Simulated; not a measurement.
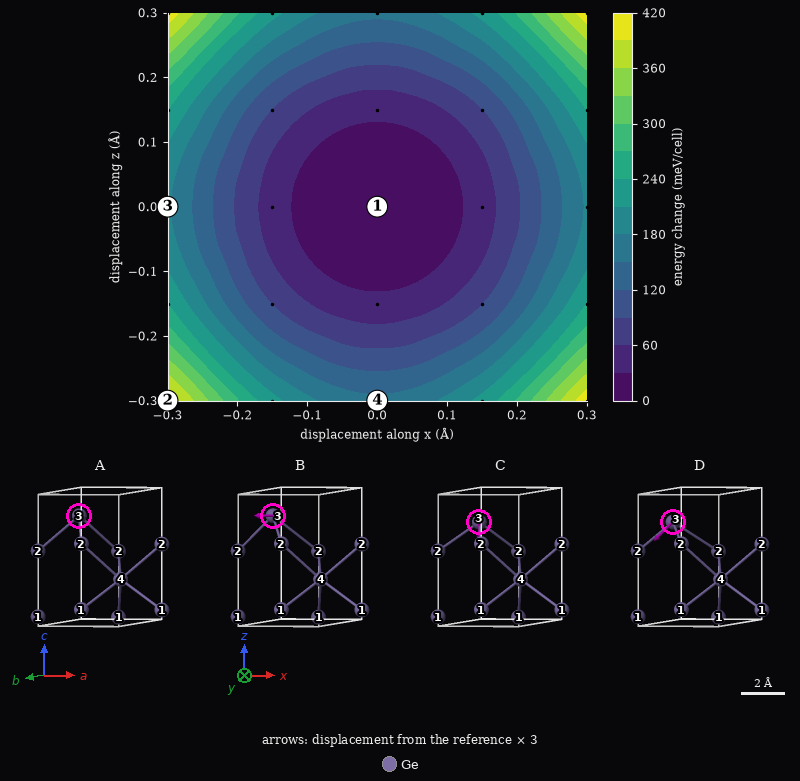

A scan of solid Ge (P6_3/mmc): Ge3 (one in each cell of 4 atoms) is moved over the plane of the Cartesian directions x and z, all else fixed. The map is interpolated between the computed points (dots). The frames are shuffled; each belongs to one numbered point. Style: ball-and-stick. Shown: the cell of the calculation, nearly along the normal of the scanned plane. The ringed atoms are those of the scanned coordinates. Purple arrows: displacements from the reference.

These are results of an electronic-structure code, DFT PBEsol, scalar-relativistic, plane waves, PAW, not measurements. Set-up: plane-wave cutoff 420 eV; k-point mesh 12 × 12 × 8; occupations gaussian; smearing width 0.15 eV; no spin polarisation. Energies (free energies at the smearing named) are counted from the relaxed crystal.

Q: Which frame belongs to which numbered point?

A: Point 1 is frame A, at (0.00, 0.00) and 0 meV/cell; 2 is frame D, at (−0.30, −0.30) and 410 meV/cell; 3 is frame B, at (−0.30, 0.00) and 184 meV/cell; 4 is frame C, at (0.00, −0.30) and 158 meV/cell. In pairs of (displacement along x (Å); displacement along z (Å)): the lowest computed point lies at (0.00, 0.00) (0 meV/cell), the highest at (−0.30, −0.30), (−0.30, 0.30), (0.30, 0.30), (0.30, −0.30) (410 meV/cell).  Over the ranges scanned the energy rises by about as much along both axes.

Time and hardware: 9 of the runs behind this (PBEsol single point; inputs of 4 atoms) took 4.2 to 49 s of wall time each (median 28 s), on 2 threads of Intel Xeon Platinum 8488C (Sapphire Rapids). Launch command: `dft run input.yaml --threads 2 --pin off --max-ram 5120MiB --backend cpu --events-out ev --progress --plain --runs-dir out`. The hosts were shared, so the times are rough. The program was a development build.
